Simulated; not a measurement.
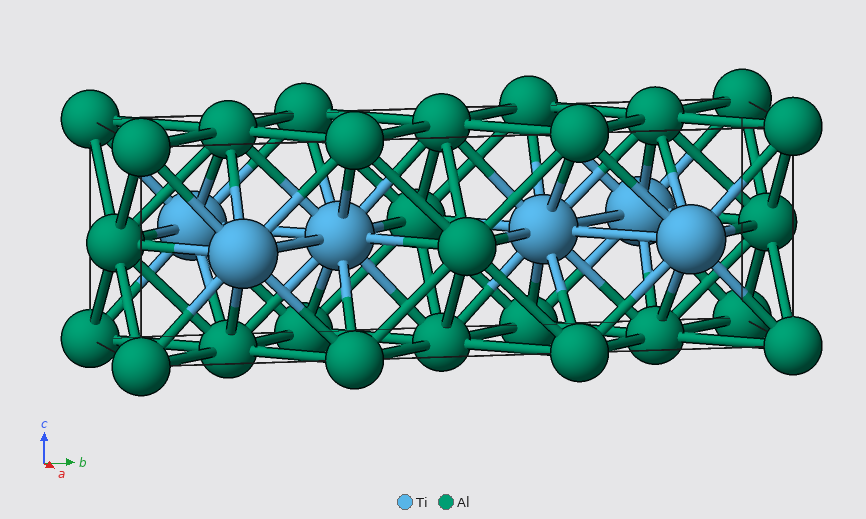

The crystal in a ball-and-stick representation, seen slightly off an axis. The outline marks the conventional unit cell.

The box has a = 3.915 Å, b = 12.080 Å, c = 3.988 Å, α = 90.00°, β = 90.00°, γ = 90.00°.

What ratio of elements does the structure have?

Answer. TiAl2. The cell holds 4 Ti, 8 Al, counting shared atoms by their share.

To which lattice type does it belong?

Answer. Base-centred orthorhombic.

What is the Hermann-Mauguin symbol of the space group?

Answer. Cmmm (No. 65), with Ti on 4j, Al on 2c, Al on 4i and Al on 2a.

What is Ti bonded to?

Answer. Ten Al and two Ti (about 2.7 to 2.9 Å to Al, 3.0 Å to Ti).

How do the bonded atoms link up through the crystal?

Answer. The bonds build a three-dimensional framework.

The cell started as a structure as deposited in the Crystallography Open Database. What is shown is the relaxed result from DFT r2SCAN, scalar-relativistic, plane waves, PAW.

Time and hardware: the r2SCAN cell relaxation behind this (6 atoms in its input) took 6.2 min on 2 threads of Intel Xeon Platinum 8259CL (Skylake/Cascade Lake), with a peak memory of 1.5 GiB. The host was shared, so the time is rough. The program was a development build.
